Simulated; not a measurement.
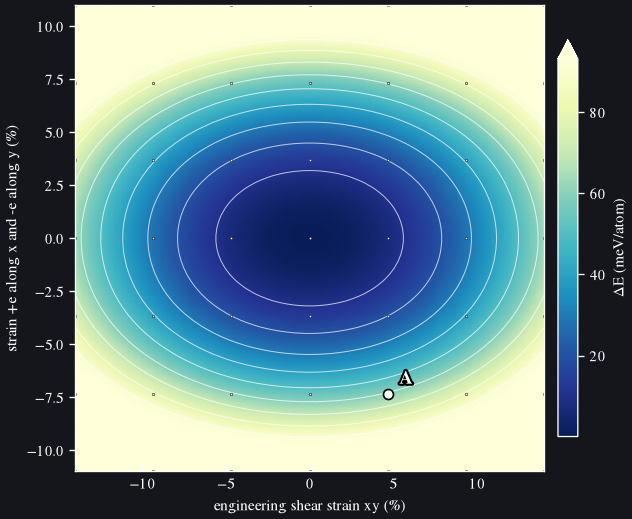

Sn₂Pt (Fm-3m, No. 225; 3 atoms in the cell). 
- The energy is mapped over two homogeneous strains (x, y and z along the cube axes).
- Coordinates scanned: (1) engineering shear strain xy; (2) strain +e along x and -e along y.
- Nothing is relaxed (fractional coordinates fixed).
- The scan uses a 7 × 7 grid; 16 points were computed and 33 follow by symmetry.
- Points are written as (first, second).
- Energies: meV/atom, counted from the lowest grid point.
- Level of theory: DFT PBEsol, scalar-relativistic, plane waves, PAW. Settings: cutoff 420 eV, k-mesh 10×10×10, gaussian smearing 0.15 eV, no spin polarisation.

Drawn: a smooth colour map with a few white contour lines, dots at the grid points, one colour for all values above the top of the scale, the point A. Between grid points the surface is interpolated.

Which way does the force act at A, and how strong is it?

Answer. A, at (4.7 %, −7.3 %), is not a stationary point. The computed force is 2.9 meV/atom for each 1 % towards smaller values of engineering shear strain xy and 15 meV/atom for each 1 % towards larger values of the second coordinate.

The run behind this (3 atoms in its input) took 11 min of wall time on one thread of Arm Neoverse N1. Command: `dft run input.yaml --threads 1 --pin off --max-ram 2048MiB --backend cpu --events-out ev --progress --plain --runs-dir out`. The host was shared with other jobs. The program was a development build.
